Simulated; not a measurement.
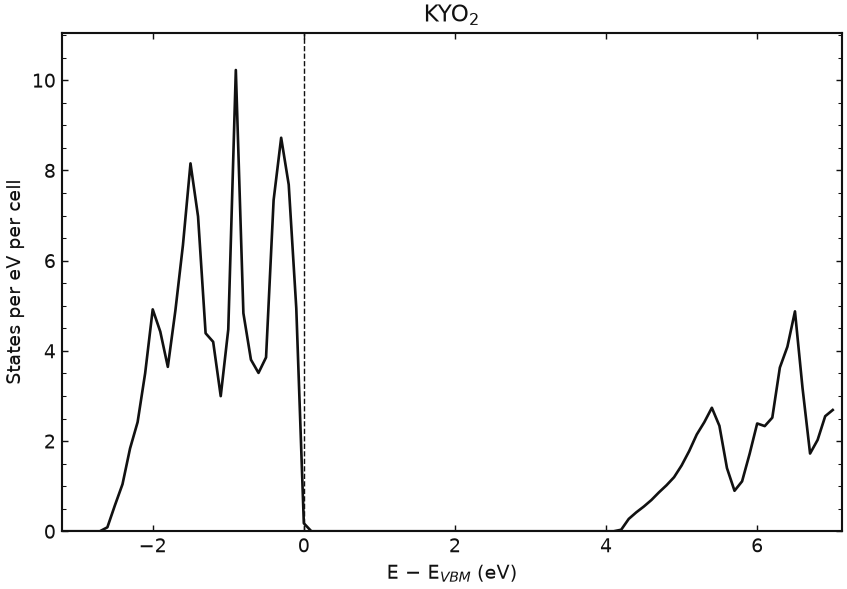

Density of states. Energies are counted from the top of the valence band.

The input:

```yaml
crystal:
  lattice:
    - [1.7282479152, 0.9978043991, 6.1940956399]
    - [-1.7282479152, 0.9978043991, 6.1940956399]
    - [0.0, -1.9956087982, 6.1940956399]
  atoms:
    - { symbol: "Y", position: [0.5, 0.5, 0.5] }
    - { symbol: K, position: [0.0, 0.0, 0.0] }
    - { symbol: O, position: [0.77127311, 0.77127311, 0.77127311] }
    - { symbol: O, position: [0.22872689, 0.22872689, 0.22872689] }
hamiltonian:
  xc: rpbe
  pseudopotentials: { kind: paw_fr }
magnetization:
  noncollinear: true
  spin_orbit: true
kpoints:
  mp_grid: { grid: [9, 9, 9] }
scf:
  occupations: { method: tetrahedron }
  n_extra_bands: 10
output:
  forces: true
  stress: true
  dos: { projected: false, de: 0.05, nscf_kmesh: { grid: [14, 14, 14] } }
```

System: KYO₂, space group R-3m (No. 166), 4 atoms in the primitive cell.

Method: RPBE, built-in PAW, spin-orbit coupling, no magnetisation, 9×9×9 k mesh in the self-consistent step, 420 eV cutoff, tetrahedron occupations.

Question: Is there a gap at the Fermi level, and how wide?

Answer: There is a gap; over the k points computed it is 4.21 eV.

Question: Where is the tallest peak of the filled states in the window?

Answer: Within the window shown, the tallest peak of the filled states lies 0.9 eV under the valence-band top, at about 10 states per eV and cell.

The density of states comes from the program's own step for it, whose mesh and broadening can differ from those of the self-consistent step. Odd divisions of the mesh miss points on the zone boundary, where band edges often lie, so the gap on the mesh can be too wide. The PAW data sets were made with another functional. LDA, GGA and most meta-GGA functionals understate gaps. The cell is at 5 GPa in this functional. The cell comes from a database of computed structures, and whether it is the stable form of this composition wasn't checked.

Cost: the run behind this (4 atoms in its input) took 1.9 min of wall time on 2 threads of Arm Neoverse N1. The command was `dft run input.yaml --threads 2 --pin off --max-ram 5120MiB --backend cpu --events-out ev --progress --plain --runs-dir out`. The host was shared, so the time is rough. The program was a development build.
